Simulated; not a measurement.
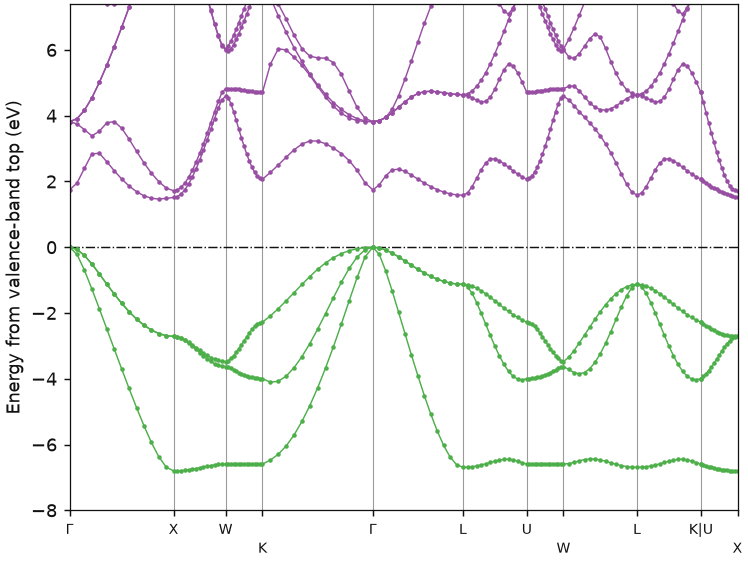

Band structure. Energies are counted from the top of the valence band.

Question: Which system does the plot belong to?
A. rocksalt CaO, space group Fm-3m, 2 atoms in the primitive cell (cubic a = 4.807 Å); PBE
B. zincblende BP, space group F-43m (No. 216), 2 atoms in the primitive cell (cubic a = 4.538 Å); HSE06
C. zincblende GaP, space group F-43m, 2 atoms in the primitive cell (cubic a = 5.451 Å); PBEsol

Answer: C. The material is gapped. The gap along this path is 1.46 eV and indirect, from the valence-band top at Γ to the conduction-band bottom between Γ and X; the smallest direct gap is 1.74 eV, at Γ. At X the lowest conduction band lies only 0.05 eV higher. Three bands meet at the valence-band top at Γ: it is triply degenerate (spin aside). The top valence band spans 3.5 eV and the lowest conduction band 3.1 eV. A face-centred cubic lattice: the path Γ–X–W–K–Γ–L–U–W–L–K|U–X runs through the special points of its Brillouin zone.

PBEsol, built-in PAW, no spin polarisation, no spin-orbit coupling, 8×8×8 k mesh, 420 eV cutoff.

The PAW data sets were made with another functional. Measured GaP has its conduction bottom near X; the order of its valleys hangs on the functional and the volume. LDA, GGA and most meta-GGA functionals understate gaps.

Wall time of the runs with 2 atoms in the input: PBE band structure, 1.6 s on 2 threads of Arm Neoverse V1; PBEsol band structure, 10 s on 2 threads of Intel Xeon at 2.5 GHz (Skylake/Cascade Lake); HSE06 band structure, 67 s on 2 threads of Intel Xeon at 2.7 GHz. The times give a sense of scale, and aren't a controlled comparison. The hosts were shared with other jobs. The program was a development build.
